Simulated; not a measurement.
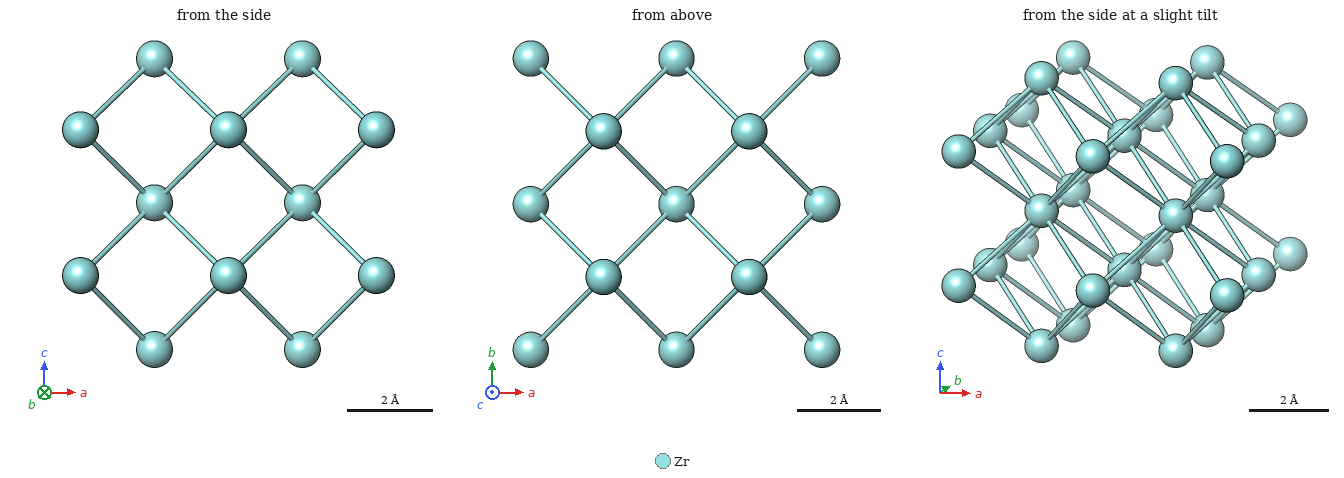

A ball-and-stick picture of a periodic slab, seen from the side, from above and from the side at a slight tilt. The surface normal points up in side views; the vacuum is left out. 2×2 cells are drawn in the plane, with atoms at the edges repeated.

The cell holds 5 Zr. The slab was cut from bulk Zr (Im-3m).

> How far apart are the outermost atoms along the normal?

About 7 Å from the lowest to the highest atom.

> Write the layer sequence, upper face first.

Five planes: Zr / Zr / Zr / Zr / Zr.

> Index the surface.

(1 0 0).

Level of theory and settings: unnamed code, DFT PBEsol, scalar-relativistic, plane waves, PAW, a 420 eV plane-wave basis, the zone sampled with 8×8×1 points, Gaussian smearing of 0.1 eV, no spin polarisation.

> Estimate the work function for the two faces.

3.31 eV on both faces.

It goes back to a structure based on an entry of the Crystallography Open Database, from which, or from its relaxed cell, a slab was cut. The atoms were relaxed in a fixed cell with DFT PBEsol, scalar-relativistic, plane waves, PAW, but for two held in place.

Time and hardware: a run of the PBEsol relaxation behind this (5 atoms in its input) needed 56 s (wall time) on one thread (processor not recorded). The program was a development build.
